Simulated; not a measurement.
Cell and atoms:

```xyz
4
Lattice="3.8407 0.0000 0.0000 -1.9203 3.3261 0.0000 0.0000 0.0000 6.3332" Properties=species:S:1:pos:R:3 pbc="T T T"
Ga    1.9203    1.1087    3.1672
Ga    0.0000    2.2174    0.0006
P     1.9203    1.1087    5.5346
P     0.0000    2.2174    2.3680
```

**Say what kind of structure these coordinates give.**

Chemical formula GaP. It is primitive hexagonal, space group P6_3mc (No. 186). Its structure type: wurtzite. Cell content 2 Ga, 2 P; Z = 2. The polyhedra are GaP4 tetrahedra; they share corners. The neighbours of Ga are four P in a tetrahedral arrangement at 2.36 to 2.37 Å. The P atoms are each bonded to four Ga in a tetrahedral arrangement at 2.36 to 2.37 Å. The bonds build a three-dimensional framework.

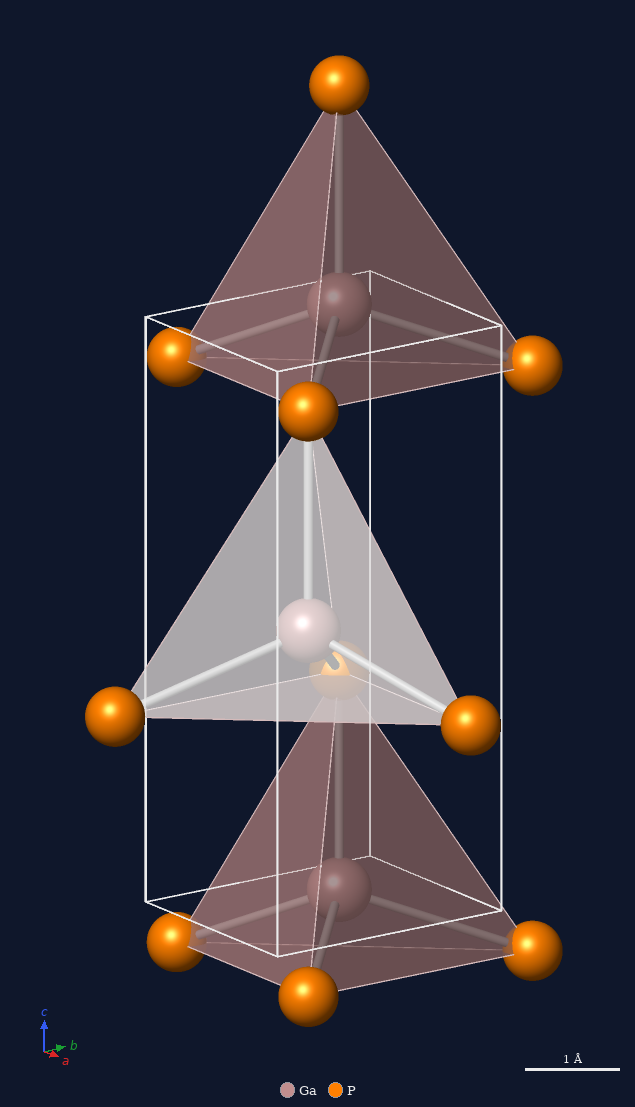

An orthographic polyhedral view of the structure, slightly off an axis. One conventional unit cell is framed, with atoms on its boundary repeated. Some atoms of the next cells are drawn as well. Colours: gallium pink, phosphorus orange.

Origin of the cell: a structure listed in the Materials Project. It was relaxed at fixed volume with DFT PBE, scalar-relativistic, plane waves, PAW.

Cost: the PBE fixed-volume relaxation behind this (4 atoms in its input) took 19 s on one thread of Arm Neoverse V2. The command was `dft run input.yaml --threads 1 --pin off --max-ram 2560MiB --backend cpu --events-out ev --progress --plain --runs-dir out`. The host was shared, and the program was a development build.
